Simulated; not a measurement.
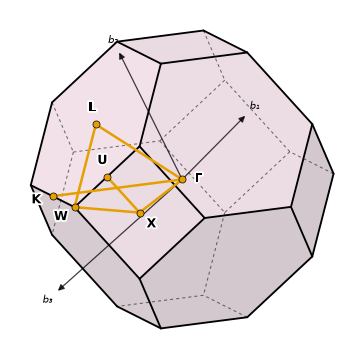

For ZrO, a calculation's input that goes back to an entry of the Crystallography Open Database (an earlier step may have relaxed or displaced it): the figure shows the first Brillouin zone with its special points and a band path. Geometry calculated from the standardised cell; symmetry tolerance 0.002 Å.

Labels and path follow the convention of Hinuma et al. (2017), as computed by seekpath; the arrows show the directions of the reciprocal primitive vectors b₁, b₂, b₃.

Q: Which Bravais lattice has this zone?

A: A face-centred cubic lattice (cF; extended symbol cF2). The zone is a truncated octahedron in its combinatorial type: 14 faces (6 with 4 edges, 8 with 6 edges), 36 edges, 24 vertices.

Q: Write the standard path through the labelled points.

A: Γ–X–U | K–Γ–L–W–X

Time and hardware: the calculation behind this (2 atoms in its input) needed 14 s (wall time) on one thread (processor not recorded). The program was a development build.
